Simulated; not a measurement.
# CaMn2P2 (P-3m1): further runs

Runs on CaMn2P2. Level: PBEsol. Tasks: relaxation of cell and atoms.

Program: an electronic-structure code. These are calculated values, not measurements. Logs are shortened: lines on timing, memory, paths and dates and some standing lists are left out, and cuts for length are marked.

## (1) Starting point

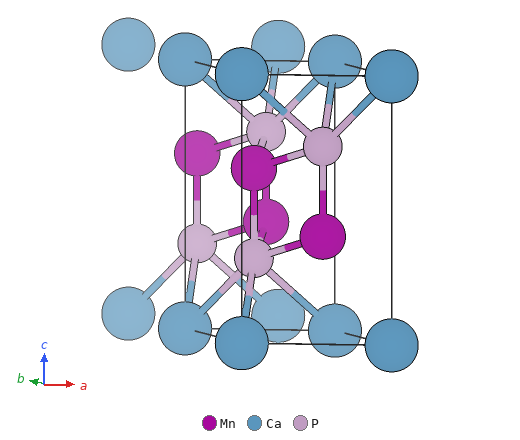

The structure, seen slightly off an axis (manganese purple, calcium blue, phosphorus pink).

The cell is a database's computed one.

## (2) Relaxation of cell and atoms, PBEsol, collinear spin, ferromagnetic start, target pressure 10 GPa, at which the enthalpy is minimised

Input file input.yaml:

```yaml
crystal:
  lattice:
    - [3.7945547274, 0.0, 0.0]
    - [-1.8972773637, 3.28618079, 0.0]
    - [0.0, 0.0, 6.781744]
  atoms:
    - { symbol: Mn, position: [0.6666666667, 0.3333333333, 0.38335], spin: 4.0 }
    - { symbol: Mn, position: [0.3333333333, 0.6666666667, 0.61665], spin: 4.0 }
    - { symbol: Ca, position: [0.0, 0.0, 0.0] }
    - { symbol: P, position: [0.3333333333, 0.6666666667, 0.281995] }
    - { symbol: P, position: [0.6666666667, 0.3333333333, 0.718005] }
hamiltonian:
  xc: pbesol
  pseudopotentials: { kind: paw }
magnetization:
  spin_polarized: true
kpoints:
  mp_grid: { grid: [6, 6, 3] }
scf:
  occupations: { method: fermi_dirac, width: 0.05 }
output:
  forces: true
  stress: true
  eigenvalues: true
  write_density: true
  write_potential: true
  elf: true
  volumetric_format: npy
relax:
  f_tol: 0.01
  max_steps: 40
  cell: { stress_tol: 0.05, p_target: 10.0 }
```

Potentials or basis: built-in PAW.

The run is started by

```sh
> dft run input.yaml --threads 2 --pin off --max-ram 5632MiB --backend cpu --events-out ev --progress --plain --runs-dir out
```

The program printed:

```text
Warning: RAYON_NUM_THREADS=2 ignored (pool sized by the plan → 2); use --threads N
Engine: dft, aarch64-unknown-linux-gnu
Pseudopotentials: kind: paw
Pseudopotential: Mn, paw, valence charge 15, recommended cutoff 420 eV (normal), Mn.paw
Pseudopotential: Ca, paw, valence charge 10, recommended cutoff 420 eV (normal), Ca.paw
Pseudopotential: P, paw, valence charge 5, recommended cutoff 420 eV (normal), P.paw
Functional definition: PBEsol
  exchange = pbesol_x
  correlation = pbesol_c
Crystal: 5 atoms, lattice volume = 84.566 Å³
Basis set: ecut = 420 eV, 1643 PW (Γ), exchange–correlation on 54×54×96 points (8 copies of the dense FFT grid, shifted against one another)
Bands: 35, of which v1, the nominal top of the filled ones, is band 25 counted from 1 (24 counted from 0)
Symmetry: 12 space group operations
Space group: P-3m1 (ITA 164), of the structure as read, at distance tolerance 4.4e-5 Å
Magnetic group: BNS 164.85 (UNI 1315), of the structure as read, at distance tolerance 4.4e-5 Å
k-points: 17 of 108
Non-local potential: Mn, projectors of the file, l = 0: 3, l = 1: 2, l = 2: 3, l = 3: 1
Non-local potential: Ca, projectors of the file, l = 0: 3, l = 1: 2, l = 2: 2
Non-local potential: P, projectors of the file, l = 0: 2, l = 1: 2, l = 2: 2
PAW form: soft (Blöchl's): semilocal exchange-correlation on the pseudo side does not see the compensation charge
PAW frozen core: Mn, regenerated for the run's functional, and the local potential with it (the file was generated under x = pbe(κ = 0.804, μ = 0.2195149727645171), c = pbe(β = 0.06672455060314922))
PAW frozen core: Ca, regenerated for the run's functional, and the local potential with it (the file was generated under x = pbe(κ = 0.804, μ = 0.2195149727645171), c = pbe(β = 0.06672455060314922))
PAW frozen core: P, regenerated for the run's functional, and the local potential with it (the file was generated under x = pbe(κ = 0.804, μ = 0.2195149727645171), c = pbe(β = 0.06672455060314922))
PAW one-centre angular grid: Mn, 590 points (default); XC on 64 Gauss nodes
PAW one-centre angular grid: Ca, 110 points (default); XC on 64 Gauss nodes
PAW one-centre angular grid: P, 110 points (default); XC on 64 Gauss nodes
Initial density: superposition of atomic densities (chi_scale 0.1, normalization cell, long waves kept (reshape's long-wave potential 0.13 eV rms))
Starting moments: Σ|m| = 8 μB on 2 of 5 sites
Initial wavefunctions: pseudopotential atomic-orbital guess
Functional: x = pbesol(κ = 0.804, μ = 0.12345679012345678), c = pbesol(β = 0.046)
SCF iter   1: F=—  HF=-11014.318527 eV  |F-HF|=—  |Δ(HF+E_count)|=         —  Δρ=5.96e-2 (↑5.96e-2 ↓2.48e-2)  dr2=1.06e1  dr2_m=7.29e-1  M=6.528 μB ∫|m|=7.060 μB  β_m=0.30  ethr=3.10e-3  ⟨swp⟩=9.8  Hψ=6355  notcnv=0
Mixer restart at iter 1: flushing history
preconditioner: auto → Kerker (q_TF=auto, 2.500 Å⁻¹)  [metal: Δε(μ)=0.025 eV  Ē_g=6.819 eV  σ=0.050 eV  W_gap=0.12  n_scr=22 (ndim 8)  ℏωp=20.6 eV  f_vac=0.000  D(μ)=6.04/eV (n_scr^D=66)]
spin=Collinear: Kerker preconditioning applied to the charge; magnetization (m = ρ↑ − ρ↓) channel mixes plain (no charge-response kernel on spin).
SCF iter   2: F=—  HF=-11012.748969 eV  |F-HF|=—  |Δ(HF+E_count)|=    1.57e0  Δρ=2.80e-2 (↑2.80e-2 ↓2.46e-2)  dr2=2.82e0  dr2_m=3.61e-1  M=6.371 μB ∫|m|=6.911 μB  β_m=0.42  ethr=3.10e-3  ⟨swp⟩=3.2  Hψ=2160  notcnv=0  defer=84
[... 6 lines left out ...]
[... 100 lines left out ...]
SCF iter   8: F=—  HF=-11014.732948 eV  |F-HF|=—  |Δ(HF+E_count)|=   5.65e-9  Δρ=1.55e-7 (↑7.52e-8 ↓1.55e-7)  dr2=5.40e-11  dr2_m=1.42e-12  M=2.837 μB ∫|m|=3.190 μB  β_m=0.96  ethr=7.83e-12  ⟨swp⟩=2.2  Hψ=1790  notcnv=0
SCF iter   9: F=—  HF=-11014.732948 eV  |F-HF|=—  |Δ(HF+E_count)|=  3.82e-11  Δρ=2.30e-8 (↑2.30e-8 ↓1.96e-8)  dr2=2.04e-12  dr2_m=2.03e-14  M=2.837 μB ∫|m|=3.190 μB  β_m=0.98  ethr=1.00e-12  ⟨swp⟩=2.0  Hψ=1408  notcnv=0
SCF iter  10: F=-11014.732948 eV  HF=-11014.732948 eV  |F-HF|=2.18e-11  |Δ(HF+E_count)|=  3.64e-12  Δρ=8.50e-8 (↑6.03e-8 ↓8.50e-8)  dr2=2.49e-11  dr2_m=1.43e-13  M=2.837 μB ∫|m|=3.190 μB  ethr=1.00e-12  ⟨swp⟩=4.8  Hψ=5189  notcnv=0
SCF 7 converged in 10 iterations: F = -11014.732948 eV  dr2 = 2.49e-11
relax step   7: F+E_penalty+E_count = -11014.73294801 eV  Δ(F+E_penalty+E_count) = +1.189e-3 eV  max|allowed force component| = 5.121e-4 eV/Å  Δτ_max = 0.0000 Å  P = +9.991 GPa  Ω = 74.078 Å³  stress off target by 1.17e-2 GPa  SCF on the basis re-selected at this cell (its energy is not comparable with the rows above)  (10 SCF iters)
[... 1 line left out ...]
SCF converged after 10 iterations
Magnetization: 2.8366 μB (26.4183 up, 23.5817 down)
Absolute magnetization: 3.1919 μB (∫|ρ↑−ρ↓|, with the PAW one-centre terms)
Spin contamination: 0.0722 ħ² per cell (⟨S²⟩ above its minimum at these occupations)
Per-site moments (μB) at R_I (Å): [(1.3478193847279327, 0.9075684873883205), (1.3478193847279325, 0.9075684873883204), (-0.0028181468014891733, 1.141692488239722), (-0.05032953082516214, 0.9075684873883205), (-0.050329530825162214, 0.9075684873883204)]
Free energy (F): -11014.732948 eV
Harris-Foulkes:  -11014.732948 eV  (|F-HF|=2.18e-11)
Internal energy: -11014.704625 eV  (E = F + TS)
E sigma→0 (E₀):  -11014.718786 eV
Entropy (-TS):   -0.028323 eV (-5.665 meV/atom)
Fermi energy:    12.848859 eV
--- Per-component energies (eV) ---
  E_band       = -556.369172
  E_kinetic    = 1053.897558
  E_local      = -5853.102705  (includes V_loc(G=0)·N_el)
  E_nonlocal   = 615.747897
  E_hartree    = 2448.153407
  E_xc         = -493.575453
  E_vxc        = -595.109451  (∫ρ·V_xc dr)
  E_paw        = -4484.843063  (= ΣΔE_a)
  E_vpaw       = -674.108828  (= ΣTr[D̂ρ^β])
  E_aug_tail   = -0.000018  (compensation charges beyond the density's cutoff)
  E_ewald      = -4301.532535
  E_core_change = 0.550287  (= ΣΔE_core)
  E_smearing   = -0.028323  (= −TS)
  E_closure    = 0.000000  (closes the sum)
  Σ components = -11014.732948   (vs F -11014.732948, Δ=0.00e0)
--- Forces (eV/Å), atoms counted from 1 ---
  atom   1  Mn    -0.00000000    -0.00000000    -0.00051207
  atom   2  Mn     0.00000000     0.00000000     0.00051207
  atom   3  Ca     0.00000000     0.00000000     0.00000000
  atom   4  P      0.00000000     0.00000000    -0.00003069
  atom   5  P      0.00000000    -0.00000000     0.00003069
  max |Σ_I F_I| component: 4.63e-18 eV/Å
--- Stress (GPa, compression-positive) ---
        9.988328      -0.000000      -0.000000
       -0.000000       9.988328       0.000000
       -0.000000       0.000000       9.997189
  P = ⅓ Tr σ = 9.9913 GPa (99.913 kbar)
--- Band table (eV; the first three rows and the last of 34) ---
[... 4 lines left out ...]
--- Relaxed structure (6 steps of the walk, 6 accepted, 1 SCFs on fresh bases) ---
  F+E_penalty+E_count = -11014.73294801 eV   max|allowed force component| = 5.121e-4 eV/Å   (the final SCF, on the basis selected at the relaxed cell)
  cell:  # Å, volume = 74.0783 Å³
    - [3.6357754847876147, -7.103823017291564e-33, -4.2650226817326813e-17]
    - [-1.8178877423938073, 3.1486739322827577, 2.132511340866341e-17]
    - [-7.622578684332126e-17, 2.3805317381780686e-33, 6.470922649342039]
  atoms:
    - { symbol: Mn, position: [0.6666666666666665, 0.33333333333333326, 0.3806309309449041] }
    - { symbol: Mn, position: [0.33333333333333326, 0.6666666666666665, 0.619369069055096] }
    - { symbol: Ca, position: [-7.676373561878626e-35, -1.2011369884168495e-34, 5.1158624565504304e-20] }
    - { symbol: P, position: [0.33333333333333326, 0.6666666666666665, 0.27877177397385344] }
    - { symbol: P, position: [0.6666666666666665, 0.33333333333333326, 0.7212282260261464] }
```

Wall time 26 s (2 threads of Arm Neoverse V2, shared host); peak memory 0.44 GiB.

Results:

| Property | Result |
| --- | --- |
| Free energy | -11014.7329 eV |
| Relaxed volume | 14.82 Å³/atom |
| Relaxed cell | a = 3.636 Å, b = 3.636 Å, c = 6.471 Å, α = 90.00°, β = 90.00°, γ = 120.00° |
| Space group after relaxing (to 0.05 Å) | P-3m1 (No. 164) |
| Energy change on relaxing (the enthalpy is what falls) | +23.1 meV/atom |
| Ionic steps | 7 |
| Pressure after relaxing | 10.0 GPa |
| Band gap on the k mesh | none (metal or under the smearing width) |
| Net moment | 2.84 μB per cell |
| Absolute moment | 3.19 μB per cell |
| Site moments | Mn +1.35; Ca -0.00; P -0.05 μB |

The path:
```csv
step,energy change (eV),largest force (eV/Å),volume (Å³)
1,0.0000,0.3214,84.57
2,0.0740,0.6234,75.64
3,0.1293,0.1684,73.94
4,0.1202,0.0820,74.00
5,0.1149,0.0196,74.07
6,0.1145,0.0004,74.08
7,0.1157,0.0005,74.08
```

Final structure:
```yaml
crystal:
  lattice:
    - [3.63578, 0.00000, 0.00000]
    - [-1.81789, 3.14867, 0.00000]
    - [0.00000, 0.00000, 6.47092]
  atoms:
    - { symbol: Mn, position: [0.66667, 0.33333, 0.38063] }
    - { symbol: Mn, position: [0.33333, 0.66667, 0.61937] }
    - { symbol: Ca, position: [0.00000, 0.00000, 0.00000] }
    - { symbol: P, position: [0.33333, 0.66667, 0.27877] }
    - { symbol: P, position: [0.66667, 0.33333, 0.72123] }
```

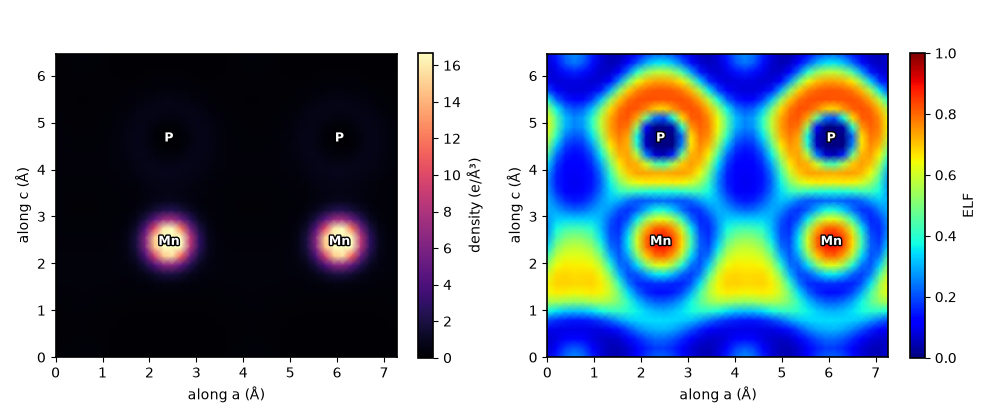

Density (left) and ELF (right) in the ac plane at y = 0.333 (fractional), which holds Mn and P. Only atoms in the plane are labelled; the density scale stops at 16.67 e/Å³. Both are smooth PAW fields of the valence electrons: close to the nuclei they are not physical.

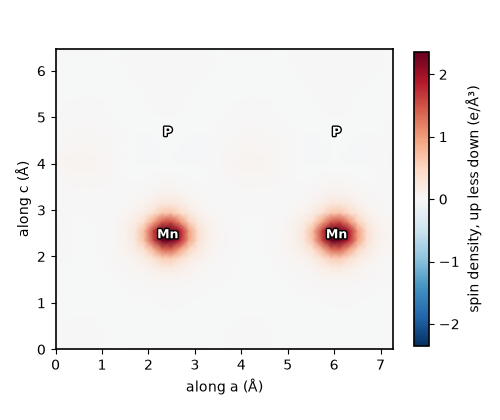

Spin density in the ac plane at y = 0.333 (fractional), which holds Mn and P.

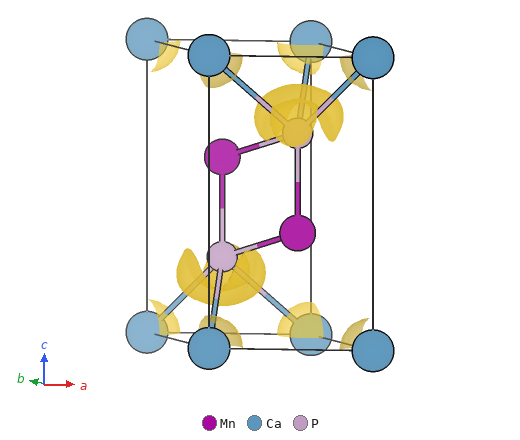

Surface of ELF = 0.80, just under the lower of the main maxima, in one cell; it is cut at the cell's faces.

Maxima of ELF: 0.86 beside P, off the lines to its neighbours, 0.8 Å from P.

Caveat: the plane-wave basis is chosen anew once the cell has moved, so the energies of steps on either side of that aren't comparable; only a ferromagnetic start was run, and an antiferromagnetic order may lie lower in energy; the PAW data sets come from PBE, with cores solved anew for the run's functional, which leaves a small shift of forces and pressure.

(Part 1 of 2 ends here.)
